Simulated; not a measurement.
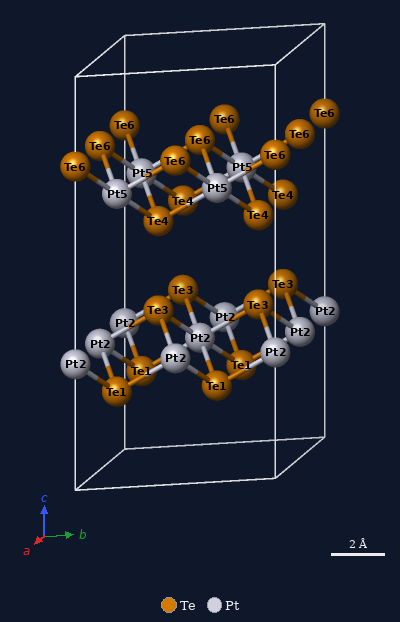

*The input geometry (ball-and-stick view of the 2 × 2 repeat of the cell, with the vacuum cut short, seen slightly off an axis; atoms are numbered from 1 in the order of the input).*

Near neighbours in the crystal (not all of them lie inside the picture): Te has 3 Pt at 2.69 Å; Pt has 6 Te at 2.69 Å.

Single-point calculation, with input and output: PtTe₂

The run: single-point calculation of PtTe₂ (slab, 6 atoms in the cell). Method and program: DFT, PBE, dispersion d3bj, plane waves, PAW, PAW set soft_1, Ueff = 3 eV on Pt d, no spin polarisation.

The structure derives from an entry of the Crystallography Open Database. Figures and captions count atoms from 1; the log counts them from 0 in places.

**The input**
```yaml
crystal:
  lattice:
    - [3.9734935151, 0.0, 0.0]
    - [-1.9867467576, 3.4411463259, 0.0]
    - [0.0, 0.0, 23.1334670746]
  atoms:
    - { symbol: Te, position: [0.6666666667, 0.3333333333, 0.1945233711] }
    - { symbol: Pt, position: [0.0, 0.0, 0.255403427] }
    - { symbol: Te, position: [0.3333333333, 0.6666666667, 0.3162834829] }
    - { symbol: Te, position: [0.3333333333, 0.6666666667, 0.4667148898] }
    - { symbol: Pt, position: [-0.3333333333, 0.3333333333, 0.5275949457] }
    - { symbol: Te, position: [0.0, 1.0, 0.5884750016] }
kpoints:
  mp_grid: { grid: [9, 9, 1] }
hamiltonian:
  xc: pbe
  pseudopotentials: { kind: paw, paw: { folder: soft_1 } }
  dispersion: d3bj
  hubbard: { sites: [{ species: Pt, l: d, u_eff: 3.0 }], double_counting: fll }
scf:
  occupations: { method: gaussian, width: 0.05 }
output:
  forces: true
  eigenvalues: true
efield:
  axis: 3
  dipole_correction: true
  ramp_width: 0.04
```

Launch command:
```bash
dft run input.yaml --threads 1 --pin off --max-ram 3072MiB --backend cpu --events-out ev --progress --plain --runs-dir out
```

**Output**
```
Te: projections on atomic orbitals take those of the free atom [Kr] 4d10 5s2 5p4, of charge +0.00 (hamiltonian.pseudopotentials.projection_atoms); the dataset's partial waves leave at most 7.8e-6 of an orbital's norm unspanned inside its sphere
Pt: projections on atomic orbitals take those of the free atom [Kr 4d10 4f14] 5s2 5p6 5d9 6s1, of charge +0.00 (hamiltonian.pseudopotentials.projection_atoms); the dataset's partial waves leave at most 9.1e-5 of an orbital's norm unspanned inside its sphere
Engine: dft, x86_64-unknown-linux-gnu
Pseudopotentials: kind: paw
Pseudopotential: Te, paw, valence charge 16, recommended cutoff 420 eV (normal), [file]
Pseudopotential: Pt, paw, valence charge 18, recommended cutoff 420 eV (normal), [file]
Functional definition: PBE
  parameter kappa = 0.804
  parameter beta = 0.06672455060314922
  exchange = pbe_x(kappa = kappa, mu = beta*pi^2/3)
  correlation = pbe_c(beta = beta)
Crystal: 6 atoms, lattice volume = 316.313 Å³
Basis set: ecut = 420 eV, 6269 PW (Γ), exchange–correlation on 54×54×320 points (8 copies of the dense FFT grid, shifted against one another)
Bands: 60, of which v1, the nominal top of the filled ones, is band 50 counted from 1 (49 counted from 0)
Symmetry: 6 space group operations
k-points: 12 of 81 (time reversal used)
Non-local potential: Te, projectors of the file, l = 0: 2, l = 1: 2, l = 2: 2, l = 3: 1
Non-local potential: Pt, projectors of the file, l = 0: 3, l = 1: 2, l = 2: 2, l = 3: 1
PAW form: soft (Blöchl's): semilocal exchange-correlation on the pseudo side does not see the compensation charge
PAW one-centre angular grid: Te, 590 points (default); XC on 64 Gauss nodes
PAW one-centre angular grid: Pt, 590 points (default); XC on 64 Gauss nodes
Initial density: superposition of atomic densities (neutral atoms: chi_scale 0, normalization atom)
Initial wavefunctions: pseudopotential atomic-orbital guess
Functional: x = pbe(κ = 0.804, μ = 0.2195149727645171), c = pbe(β = 0.06672455060314922)
iter 1 solved again at ethr=1.70e-3 eV; its pass at ethr=3.10e-3 eV (dr2=1.70e0 eV) is discarded
SCF iter   1: F=—  HF=-52971.687654 eV  |F-HF|=—  |Δ(HF+E_count)|=         —  Δρ=2.76e-2  dr2=1.72e0  ethr=1.70e-3  p=-0.000 e·Å  D=-3.07e-6 V/Å  ΔV_dip=0.00 eV  dr2_dipole=2.40e-9  V_vac-E_F(+/−)=4.59/4.59 eV  ⟨swp⟩=1.7  Hψ=4042  notcnv=0
efield: sawtooth ramp at fractional position 0.8715 (placed from the atoms, in the widest stretch of the axis that holds none; the zero of the levels goes with the place), width 0.0400; the density the first Hamiltonian is built on has a dipole p = -0.000 e·Å; the dipole correction subtracts the counter field D = -3.07e-6 V/Å, which shifts the + side's vacuum level by +0.00 eV against the − side's; the planar-averaged density in the ramp window peaks in size at 6.6e-6 e/Å³
preconditioner: auto → LDOS  [metal: Δε(μ)=0.015 eV  Ē_g=8.770 eV  σ=0.050 eV  W_gap=0.17  n_scr=70 (ndim 8)  ℏωp=13.8 eV  f_vac=0.468  D(μ)=4.65/eV (n_scr^D=12)  β→1.0]
SCF iter   2: F=—  HF=-52971.543170 eV  |F-HF|=—  |Δ(HF+E_count)|=   1.44e-1  Δρ=8.55e-3  dr2=9.31e-2  ethr=1.70e-3  p=-0.000 e·Å  D=-5.02e-6 V/Å  ΔV_dip=0.00 eV  dr2_dipole=1.85e-7  V_vac-E_F(+/−)=4.40/4.40 eV  ⟨swp⟩=2.6  Hψ=1985  notcnv=0  defer=20
SCF iter   3: F=—  HF=-52971.583066 eV  |F-HF|=—  |Δ(HF+E_count)|=   3.99e-2  Δρ=2.41e-3  dr2=1.27e-2  ethr=9.31e-5  p=-0.000 e·Å  D=-1.58e-5 V/Å  ΔV_dip=0.00 eV  dr2_dipole=3.19e-9  V_vac-E_F(+/−)=4.33/4.33 eV  ⟨swp⟩=2.1  Hψ=1365  notcnv=0  defer=53
SCF iter   4: F=—  HF=-52971.586462 eV  |F-HF|=—  |Δ(HF+E_count)|=   3.40e-3  Δρ=5.98e-4  dr2=1.38e-3  ethr=1.27e-5  p=-0.000 e·Å  D=-8.57e-6 V/Å  ΔV_dip=0.00 eV  dr2_dipole=4.45e-8  V_vac-E_F(+/−)=4.28/4.28 eV  ⟨swp⟩=2.6  Hψ=991  notcnv=0  defer=53
SCF iter   5: F=—  HF=-52971.586588 eV  |F-HF|=—  |Δ(HF+E_count)|=   1.26e-4  Δρ=2.37e-4  dr2=1.52e-4  ethr=1.38e-6  p=-0.000 e·Å  D=-1.14e-5 V/Å  ΔV_dip=0.00 eV  dr2_dipole=2.72e-8  V_vac-E_F(+/−)=4.26/4.26 eV  ⟨swp⟩=2.9  Hψ=1272  notcnv=0  defer=53
SCF iter   6: F=—  HF=-52971.586594 eV  |F-HF|=—  |Δ(HF+E_count)|=   6.32e-6  Δρ=9.20e-5  dr2=2.98e-5  ethr=1.52e-7  p=-0.000 e·Å  D=-8.64e-6 V/Å  ΔV_dip=0.00 eV  dr2_dipole=1.69e-8  V_vac-E_F(+/−)=4.26/4.26 eV  ⟨swp⟩=2.0  Hψ=1187  notcnv=0  defer=53
SCF iter   7: F=—  HF=-52971.586653 eV  |F-HF|=—  |Δ(HF+E_count)|=   5.81e-5  Δρ=2.58e-5  dr2=1.61e-6  ethr=2.98e-8  p=-0.000 e·Å  D=-4.91e-6 V/Å  ΔV_dip=0.00 eV  dr2_dipole=5.87e-9  V_vac-E_F(+/−)=4.25/4.25 eV  ⟨swp⟩=2.0  Hψ=1190  notcnv=0  defer=53
SCF iter   8: F=—  HF=-52971.586654 eV  |F-HF|=—  |Δ(HF+E_count)|=   9.79e-7  Δρ=1.07e-5  dr2=3.06e-7  ethr=1.61e-9  p=-0.000 e·Å  D=-3.48e-6 V/Å  ΔV_dip=0.00 eV  dr2_dipole=2.49e-9  V_vac-E_F(+/−)=4.25/4.25 eV  ⟨swp⟩=2.7  Hψ=1189  notcnv=0  defer=53
SCF iter   9: F=-52971.586654 eV  HF=-52971.586654 eV  |F-HF|=7.06e-8  |Δ(HF+E_count)|=   2.54e-7  Δρ=3.52e-6  dr2=3.62e-8  ethr=1.00e-10  p=-0.000 e·Å  D=-2.73e-6 V/Å  ΔV_dip=0.00 eV  dr2_dipole=8.56e-10  V_vac-E_F(+/−)=4.25/4.25 eV  ⟨swp⟩=14.1  Hψ=3687  notcnv=0
SCF 1 converged in 9 iterations: F = -52971.586654 eV  dr2 = 3.62e-8
  greatest PAW one-centre occupation: 1.000 electrons in one spin orbital (limit 2), on the Pt atom at site 1 (counted from 0), in its partial waves of l = 0
```

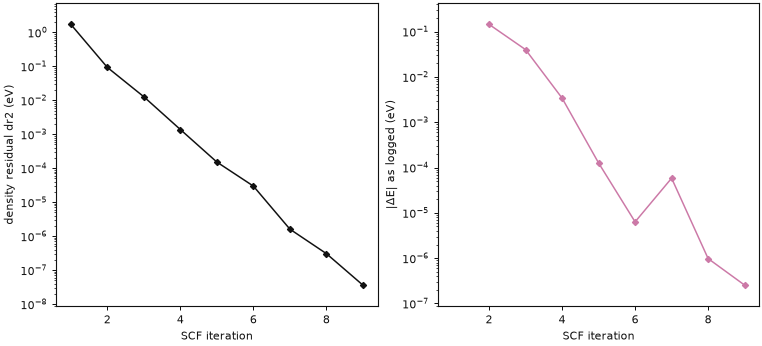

*Convergence of the self-consistent field: density residual dr2 and size of the energy change against the SCF iteration.*

The residual falls at every step.

```
SCF converged after 9 iterations
Free energy (F): -52971.586654 eV
Harris-Foulkes:  -52971.586654 eV  (|F-HF|=7.06e-8)
Internal energy: -52971.579292 eV  (E = F + TS)
E sigma→0 (E₀):  -52971.582973 eV
Entropy (-TS):   -0.007361 eV (-1.227 meV/atom)
Fermi energy:    4.091329 eV
Dipole field:    D = 0.000029 V/Å  (p = 0.000050 e·Å, saw-weighted, corrected)
Work function:   Φ+ = 4.2515 eV   Φ− = 4.2522 eV
Levels:          The Fermi level and band energies are counted from a zero that moves with the ramp; work functions are not
--- Per-component energies (eV) ---
  E_band       = -2360.233173
  E_kinetic    = 1887.300059
  E_local      = -75081.233721  (includes V_loc(G=0)·N_el)
  E_nonlocal   = 669.284432
  E_hartree    = 36677.910937
  E_xc         = -955.763424
  E_vxc        = -951.953858  (∫ρ·V_xc dr)
  E_hubbard    = 2.403827  (on-site DFT+U / exact-exchange correction)
  E_vhub       = -22.190954  (the Hubbard potential's part of the band-sum identity)
  E_paw        = -37651.841903  (= ΣΔE_a)
  E_vpaw       = -2217.234099  (= ΣTr[D̂ρ^β])
  E_aug_tail   = 0.002509  (compensation charges beyond the density's cutoff)
  E_efield     = 0.000000  (sawtooth field / dipole correction)
  E_vefield    = 0.000000  (∫n·V_field dr)
  E_ewald      = 21482.794515
  E_disp       = -2.436524  (pairwise vdW)
  E_smearing   = -0.007361  (= −TS)
  E_closure    = 0.000000  (closes the sum)
  Σ components = -52971.586654   (vs F -52971.586654, Δ=0.00e0)
--- Forces (eV/Å), atoms counted from 1 ---
  atom   1  Te    -0.00000000    -0.00000000     0.00716392
  atom   2  Pt     0.00000000     0.00000000     0.06167199
  atom   3  Te     0.00000000     0.00000000    -0.10562664
  atom   4  Te    -0.00000000     0.00000000     0.10564245
  atom   5  Pt    -0.00000000    -0.00000000    -0.06167667
  atom   6  Te     0.00000000     0.00000000    -0.00717490
  max |Σ_I F_I| component: 1.38e-7 eV/Å
--- Band table (eV; the first three rows and the last of 12) ---
  k-point 0: bands = ["-94.5840", "-94.5840", "-48.7834", "-48.7834", "-48.7834", "-48.7834", "-48.7407", "-48.7407", "-33.3804", "-33.3756", "-33.3756", "-33.3731", "-33.3731", "-33.3696", "-33.3606", "-33.3606", "-33.3606", "-33.3606", "-33.3029", "-33.3029", "-33.3029", "-33.3029", "-33.2769", "-33.2769", "-33.2768", "-33.2768", "-33.2673", "-33.2672", "-9.3345", "-9.2026", "-7.5100", "-7.2234", "-2.3511", "-1.9173", "-1.8796", "-1.8796", "-1.8681", "-1.8681", "-0.6096", "-0.6096", "-0.6095", "-0.6095", "0.7475", "1.4938", "2.4108", "3.5929", "3.5929", "3.7744", "3.7744", "3.7936", "5.8189", "5.8189", "6.0683", "6.0683", "7.4743", "7.7119", "7.8763", "8.4136", "8.4883", "9.4276"]
  k-point 1: bands = ["-94.5840", "-94.5840", "-48.7839", "-48.7839", "-48.7836", "-48.7836", "-48.7407", "-48.7407", "-33.3802", "-33.3756", "-33.3755", "-33.3732", "-33.3731", "-33.3693", "-33.3606", "-33.3605", "-33.3601", "-33.3601", "-33.3029", "-33.3029", "-33.3025", "-33.3024", "-33.2770", "-33.2770", "-33.2768", "-33.2768", "-33.2670", "-33.2669", "-9.2023", "-9.0670", "-7.5062", "-7.2336", "-2.2557", "-1.9220", "-1.9056", "-1.7940", "-1.7878", "-1.7817", "-0.6756", "-0.6689", "-0.6682", "-0.6641", "0.6450", "1.2943", "2.5235", "3.0782", "3.2440", "3.4552", "3.6299", "4.0601", "4.9728", "5.2364", "5.6369", "5.8893", "7.7898", "7.9978", "8.5044", "8.7708", "8.9709", "9.2836"]
  k-point 2: bands = ["-94.5840", "-94.5839", "-48.7851", "-48.7851", "-48.7839", "-48.7839", "-48.7406", "-48.7406", "-33.3796", "-33.3758", "-33.3754", "-33.3733", "-33.3729", "-33.3688", "-33.3605", "-33.3604", "-33.3588", "-33.3588", "-33.3028", "-33.3028", "-33.3012", "-33.3012", "-33.2774", "-33.2774", "-33.2767", "-33.2767", "-33.2662", "-33.2662", "-8.8322", "-8.6858", "-7.4986", "-7.2618", "-2.1541", "-1.9646", "-1.7811", "-1.5839", "-1.5688", "-1.5007", "-0.9171", "-0.9040", "-0.7614", "-0.7543", "0.3261", "0.7225", "2.0370", "2.4484", "2.8556", "2.9764", "3.1309", "3.6848", "4.1019", "4.8280", "5.4370", "5.7150", "7.7339", "8.0301", "8.3124", "8.5078", "9.5269", "9.7847"]
  k-point 11: bands = ["-94.5839", "-94.5839", "-48.7864", "-48.7864", "-48.7863", "-48.7863", "-48.7404", "-48.7404", "-33.3781", "-33.3759", "-33.3759", "-33.3732", "-33.3732", "-33.3672", "-33.3583", "-33.3583", "-33.3577", "-33.3577", "-33.3008", "-33.3007", "-33.3000", "-33.3000", "-33.2774", "-33.2773", "-33.2769", "-33.2769", "-33.2646", "-33.2646", "-7.6854", "-7.4048", "-7.4048", "-7.3357", "-1.9483", "-1.9483", "-1.8665", "-1.8382", "-1.8382", "-1.8239", "-0.8390", "-0.4817", "-0.4816", "-0.4478", "-0.4478", "-0.3078", "1.0447", "1.0448", "1.1178", "1.6244", "1.6244", "2.0633", "4.3034", "4.5385", "4.5385", "5.0642", "7.9748", "7.9748", "10.0786", "10.1198", "10.1198", "10.6777"]
Occupation matrices written to [file]
```

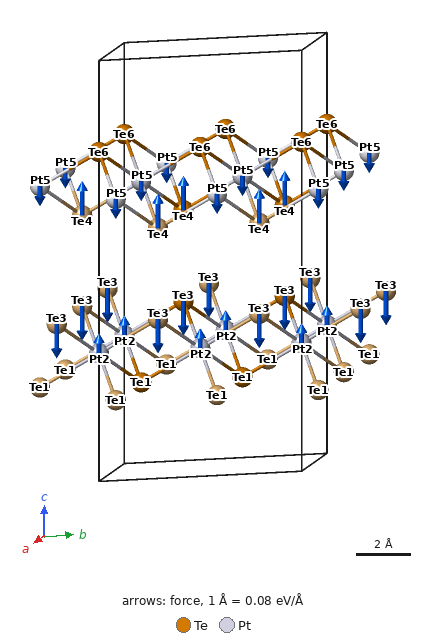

*Forces on the atoms as blue arrows (ball-and-stick view of the 1 × 2 repeat of the cell, with the vacuum cut short, seen slightly off an axis; neighbours outside the cell are drawn fainter; atoms are numbered from 1 in the order of the input); the smallest are left out.*

The largest act on Te3, Te4 (0.11 eV/Å); Pt2, Pt5 (0.06 eV/Å). The geometry is not a stationary point of this energy.

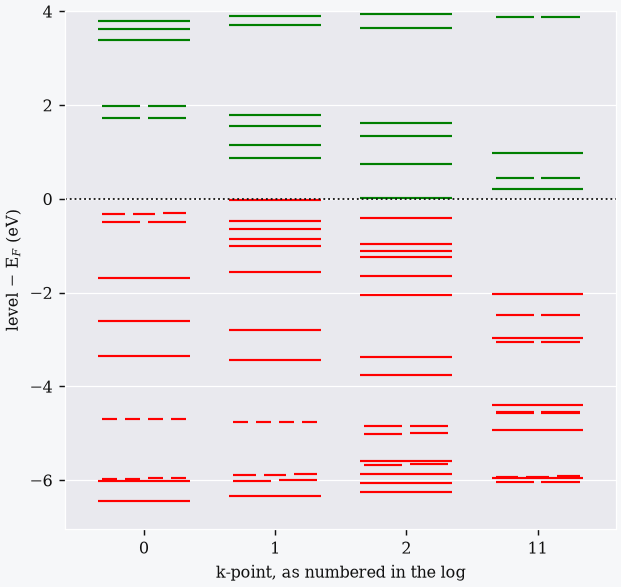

*Kohn–Sham levels near the Fermi level (dotted) at the few k-points that the log prints; levels within 0.02 eV of each other stand side by side.*

The system is metallic on the full mesh.

**Results in brief**

```csv
quantity,value
outcome,converged
electrons treated,100
free energy,−52971.5867 eV
Fermi energy,4.091 eV
gap on the k-point mesh,none (metallic)
largest force (length of the vector),0.106 eV/Å
hardware,"1 thread of Intel Xeon (Granite Rapids), 32 GiB of memory available, shared host"
wall time,13 s
peak memory,0.63 GiB
```

**Notes**

Settings chosen away from the usual ones: hamiltonian.hubbard set to {"sites": [{"species": "Pt", "l": "d", "u_eff": 3.0}], "double_counting": "fll"}; basis.ecutwfc removed. Spin–orbit coupling is left out, which matters for Pt.
